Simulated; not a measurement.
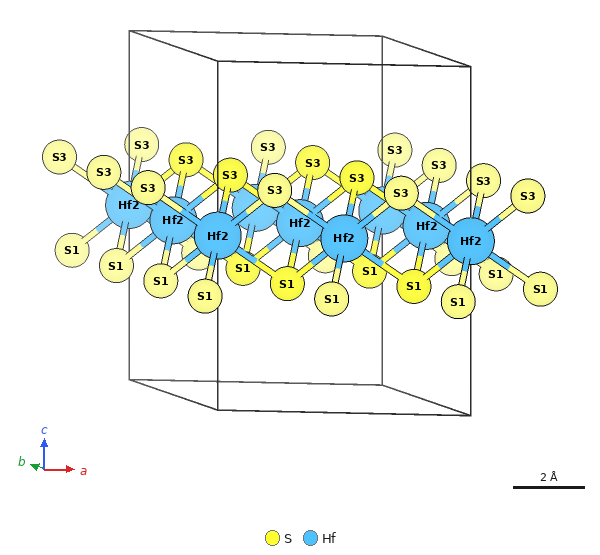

Figure 1. The input geometry (ball-and-stick view of the 2 × 2 repeat of the cell, with the vacuum cut short, seen slightly off an axis; neighbours outside the cell are drawn fainter; atoms are numbered from 1 in the order of the input). An atom can appear more than once, as a periodic image. Near neighbours in the periodic cell (some may lie outside the picture): S has 3 Hf at 2.55 Å; Hf has 6 S at 2.55 Å.

## HfS₂: single-point calculation

- system: HfS₂ (slab, 3 atoms in the cell)
- method: DFT, PBE, dispersion d3bj, plane waves, PAW, PAW set soft_1, no spin polarisation

The structure derives from a Materials Project entry. Figures and captions count atoms from 1; the log counts them from 0 in places.

**Input file**
```yaml
crystal:
  lattice:
    - [3.6183523156, 0.0, 0.0]
    - [-1.8091761578, 3.1335850252, 0.0]
    - [0.0, 0.0, 19.5107797724]
  atoms:
    - { symbol: S, position: [0.6666666667, 0.3333333333, 0.2050148711] }
    - { symbol: Hf, position: [0.0, 0.0, 0.2796090136] }
    - { symbol: S, position: [0.3333333333, 0.6666666667, 0.3542031561] }
basis:
  xc_grid: 2
kpoints:
  mp_grid: { grid: [9, 9, 1] }
hamiltonian:
  xc: pbe
  pseudopotentials: { kind: paw, paw: { folder: soft_1 } }
  dispersion: d3bj
scf:
  occupations: { method: gaussian, width: 0.05 }
output:
  forces: true
  eigenvalues: true
efield:
  axis: 3
  dipole_correction: true
  ramp_width: 0.04
```

Machine: 1 thread of Arm Neoverse V2, 24 GiB of memory available, shared host.

Launch command:
```bash
dft run input.yaml --threads 1 --pin off --max-ram 3072MiB --backend cpu --events-out ev --progress --plain --runs-dir out
```

**Output**
```
Engine: dft, aarch64-unknown-linux-gnu
Pseudopotentials: kind: paw
Pseudopotential: S, paw, valence charge 6, recommended cutoff 420 eV (normal), [file]
Pseudopotential: Hf, paw, valence charge 26, recommended cutoff 420 eV (normal), [file]
Functional definition: PBE
  parameter kappa = 0.804
  parameter beta = 0.06672455060314922
  exchange = pbe_x(kappa = kappa, mu = beta*pi^2/3)
  correlation = pbe_c(beta = beta)
Crystal: 3 atoms, lattice volume = 221.221 Å³
Basis set: ecut = 420 eV, 4289 PW (Γ), exchange–correlation on 50×50×270 points (8 copies of the dense FFT grid, shifted against one another)
Bands: 23, of which v1, the nominal top of the filled ones, is band 19 counted from 1 (18 counted from 0)
Symmetry: 6 space group operations
k-points: 12 of 81 (time reversal used)
Non-local potential: S, projectors of the file, l = 0: 2, l = 1: 2, l = 2: 1
Non-local potential: Hf, projectors of the file, l = 0: 3, l = 1: 2, l = 2: 2, l = 3: 3
PAW form: soft (Blöchl's): semilocal exchange-correlation on the pseudo side does not see the compensation charge
PAW one-centre angular grid: S, 110 points (default); XC on 64 Gauss nodes
PAW one-centre angular grid: Hf, 590 points (default); XC on 64 Gauss nodes
Initial density: superposition of atomic densities (neutral atoms: chi_scale 0, normalization atom)
Initial wavefunctions: pseudopotential atomic-orbital guess
Functional: x = pbe(κ = 0.804, μ = 0.2195149727645171), c = pbe(β = 0.06672455060314922)
SCF iter   1: F=—  HF=-17532.625283 eV  |F-HF|=—  |Δ(HF+E_count)|=         —  Δρ=2.94e-2  dr2=3.08e0  ethr=3.10e-3  p=0.000 e·Å  D=2.20e-6 V/Å  ΔV_dip=-0.00 eV  dr2_dipole=1.60e-8  V_vac-E_F(+/−)=6.73/6.73 eV  ⟨swp⟩=10.0  Hψ=1637  notcnv=0
efield: sawtooth ramp at fractional position 0.7596 (placed from the atoms, in the widest stretch of the axis that holds none; the zero of the levels goes with the place), width 0.0400; the density the first Hamiltonian is built on has a dipole p = 0.000 e·Å; the dipole correction subtracts the counter field D = 2.20e-6 V/Å, which shifts the + side's vacuum level by -0.00 eV against the − side's; the planar-averaged density in the ramp window peaks in size at 3.6e-6 e/Å³
preconditioner: auto → Resta (q_TF=auto, 2.034 Å⁻¹)  ε∞=2.4  [insulator: Δε(μ)=2.189 eV  Ē_g=11.544 eV  σ=0.050 eV  W_gap=1.00  n_scr=30 (ndim 8)  ℏωp=13.7 eV  f_vac=0.672  D(μ)=0.00/eV (n_scr^D=0)  ε∞_Penn≈2.4  vacuum switching on, ρ_ref=9.7e-3 e/Å³]
SCF iter   2: F=—  HF=-17531.785461 eV  |F-HF|=—  |Δ(HF+E_count)|=   8.40e-1  Δρ=1.14e-2  dr2=3.40e-1  ethr=3.10e-3  p=0.000 e·Å  D=4.09e-5 V/Å  ΔV_dip=-0.00 eV  dr2_dipole=8.62e-8  V_vac-E_F(+/−)=6.37/6.37 eV  ⟨swp⟩=3.6  Hψ=715  notcnv=0
SCF iter   3: F=—  HF=-17531.730960 eV  |F-HF|=—  |Δ(HF+E_count)|=   5.45e-2  Δρ=5.79e-3  dr2=6.61e-2  ethr=8.94e-4  p=-0.000 e·Å  D=-4.77e-5 V/Å  ΔV_dip=0.00 eV  dr2_dipole=1.25e-7  V_vac-E_F(+/−)=5.91/5.91 eV  ⟨swp⟩=2.9  Hψ=523  notcnv=0
SCF iter   4: F=—  HF=-17531.726554 eV  |F-HF|=—  |Δ(HF+E_count)|=   4.41e-3  Δρ=2.45e-3  dr2=7.76e-3  ethr=1.74e-4  p=0.000 e·Å  D=5.78e-5 V/Å  ΔV_dip=-0.00 eV  dr2_dipole=1.69e-7  V_vac-E_F(+/−)=5.81/5.82 eV  ⟨swp⟩=3.0  Hψ=553  notcnv=0
SCF iter   5: F=—  HF=-17531.728220 eV  |F-HF|=—  |Δ(HF+E_count)|=   1.67e-3  Δρ=3.48e-4  dr2=2.88e-4  ethr=2.04e-5  p=-0.000 e·Å  D=-1.51e-4 V/Å  ΔV_dip=0.00 eV  dr2_dipole=1.15e-6  V_vac-E_F(+/−)=5.75/5.75 eV  ⟨swp⟩=2.1  Hψ=451  notcnv=0
SCF iter   6: F=—  HF=-17531.728005 eV  |F-HF|=—  |Δ(HF+E_count)|=   2.15e-4  Δρ=1.45e-4  dr2=3.85e-5  ethr=7.57e-7  p=0.000 e·Å  D=1.16e-4 V/Å  ΔV_dip=-0.00 eV  dr2_dipole=7.16e-7  V_vac-E_F(+/−)=5.73/5.73 eV  ⟨swp⟩=2.9  Hψ=562  notcnv=0
SCF iter   7: F=—  HF=-17531.728079 eV  |F-HF|=—  |Δ(HF+E_count)|=   7.41e-5  Δρ=5.49e-5  dr2=3.28e-5  ethr=1.01e-7  p=-0.000 e·Å  D=-3.89e-4 V/Å  ΔV_dip=0.01 eV  dr2_dipole=7.96e-6  V_vac-E_F(+/−)=5.73/5.72 eV  ⟨swp⟩=2.1  Hψ=505  notcnv=0
SCF iter   8: F=—  HF=-17531.728075 eV  |F-HF|=—  |Δ(HF+E_count)|=   3.87e-6  Δρ=2.80e-5  dr2=2.15e-6  ethr=8.64e-8  p=0.000 e·Å  D=7.50e-5 V/Å  ΔV_dip=-0.00 eV  dr2_dipole=2.66e-7  V_vac-E_F(+/−)=5.72/5.72 eV  ⟨swp⟩=2.0  Hψ=316  notcnv=0
SCF iter   9: F=—  HF=-17531.728076 eV  |F-HF|=—  |Δ(HF+E_count)|=   8.36e-7  Δρ=8.12e-6  dr2=1.81e-7  ethr=5.65e-9  p=0.000 e·Å  D=2.68e-6 V/Å  ΔV_dip=-0.00 eV  dr2_dipole=7.22e-11  V_vac-E_F(+/−)=5.72/5.72 eV  ⟨swp⟩=2.2  Hψ=421  notcnv=0
SCF iter  10: F=-17531.728076 eV  HF=-17531.728076 eV  |F-HF|=2.44e-9  |Δ(HF+E_count)|=   7.33e-8  Δρ=1.23e-6  dr2=2.92e-9  ethr=2.63e-10  p=0.000 e·Å  D=1.80e-6 V/Å  ΔV_dip=-0.00 eV  dr2_dipole=5.99e-11  V_vac-E_F(+/−)=5.72/5.72 eV  ⟨swp⟩=7.8  Hψ=1438  notcnv=0
SCF 1 converged in 10 iterations: F = -17531.728076 eV  dr2 = 2.92e-9
  greatest PAW one-centre occupation: 0.999 electrons in one spin orbital (limit 2), on the Hf atom at site 1 (counted from 0), in its partial waves of l = 0
```

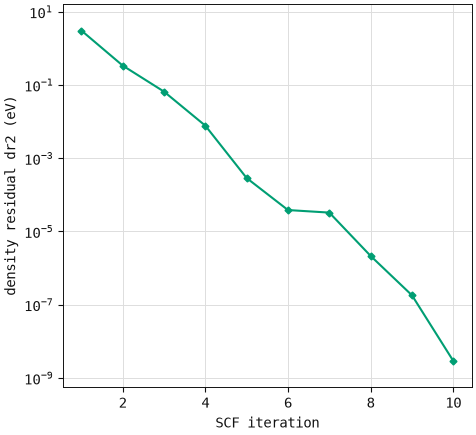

Figure 2. Convergence of the self-consistent field: density residual dr2 against the SCF iteration. The residual falls at every step.

```
SCF converged after 10 iterations
Free energy (F): -17531.728076 eV
Harris-Foulkes:  -17531.728076 eV  (|F-HF|=2.44e-9)
Internal energy: -17531.728076 eV  (E = F + TS)
E sigma→0 (E₀):  -17531.728076 eV
Fermi energy:    -1.272100 eV
Dipole field:    D = -0.000008 V/Å  (p = -0.000010 e·Å, saw-weighted, corrected)
Work function:   Φ+ = 5.7224 eV   Φ− = 5.7222 eV
Levels:          The Fermi level and band energies are counted from a zero that moves with the ramp; work functions are not
--- Per-component energies (eV) ---
  E_band       = -620.637790
  E_kinetic    = 616.001675
  E_local      = -33403.349050  (includes V_loc(G=0)·N_el)
  E_nonlocal   = 130.040823
  E_hartree    = 16267.457439
  E_xc         = -443.803873
  E_vxc        = -419.402952  (∫ρ·V_xc dr)
  E_paw        = -8914.808403  (= ΣΔE_a)
  E_vpaw       = -78.841499  (= ΣTr[D̂ρ^β])
  E_aug_tail   = 0.000080  (compensation charges beyond the density's cutoff)
  E_efield     = 0.000000  (sawtooth field / dipole correction)
  E_vefield    = 0.000000  (∫n·V_field dr)
  E_ewald      = 8217.419558
  E_disp       = -0.686326  (pairwise vdW)
  E_smearing   = -0.000000  (= −TS)
  E_closure    = 0.000000  (closes the sum)
  Σ components = -17531.728076   (vs F -17531.728076, Δ=0.00e0)
--- Forces (eV/Å), atoms counted from 1 ---
  atom   1  S      0.00000000     0.00000000    -0.00028986
  atom   2  Hf    -0.00000000     0.00000000    -0.00000827
  atom   3  S      0.00000000    -0.00000000     0.00031176
  max |Σ_I F_I| component: 1.36e-5 eV/Å
--- Band table (eV; the first three rows and the last of 12) ---
  k-point 0: bands = ["-63.8444", "-32.4954", "-32.3837", "-32.3837", "-14.7710", "-13.9637", "-13.7763", "-13.7548", "-13.7548", "-13.7471", "-13.7471", "-13.7355", "-13.1653", "-6.0140", "-4.5061", "-4.5061", "-2.8128", "-1.8864", "-1.8864", "0.1698", "0.1698", "0.8742", "3.4166"]
  k-point 1: bands = ["-63.8436", "-32.4908", "-32.4075", "-32.3891", "-14.6359", "-13.9509", "-13.7750", "-13.7532", "-13.7495", "-13.7474", "-13.7458", "-13.7383", "-13.1848", "-5.8551", "-4.7994", "-4.4335", "-2.7226", "-2.5447", "-2.2137", "0.1614", "0.5863", "1.1451", "3.1902"]
  k-point 2: bands = ["-63.8416", "-32.4797", "-32.4665", "-32.4025", "-14.2958", "-13.9146", "-13.7718", "-13.7527", "-13.7496", "-13.7486", "-13.7442", "-13.7064", "-13.2333", "-5.5205", "-5.1565", "-4.2910", "-4.0595", "-2.6993", "-2.4068", "-0.1587", "1.2971", "1.6502", "3.0356"]
  k-point 11: bands = ["-63.8368", "-32.5216", "-32.5216", "-32.4509", "-13.8461", "-13.8461", "-13.7640", "-13.7621", "-13.7552", "-13.7552", "-13.7388", "-13.1939", "-13.1939", "-5.6447", "-5.3506", "-5.3506", "-3.7882", "-3.7882", "-3.7068", "0.9333", "1.7262", "1.7262", "4.0509"]
```

**Summary**

| quantity | value |
| --- | --- |
| outcome | converged |
| electrons treated | 38 |
| free energy | −17531.7281 eV |
| Fermi energy | −1.272 eV |
| gap on the k-point mesh | 1.23 eV |
| largest force (length of the vector) | under 0.001 eV/Å |
| wall time | 6.4 s |
| peak memory | 0.38 GiB |

Settings chosen away from the usual ones: basis.xc_grid set to 2; basis.ecutwfc removed. Spin–orbit coupling is left out, which matters for Hf.
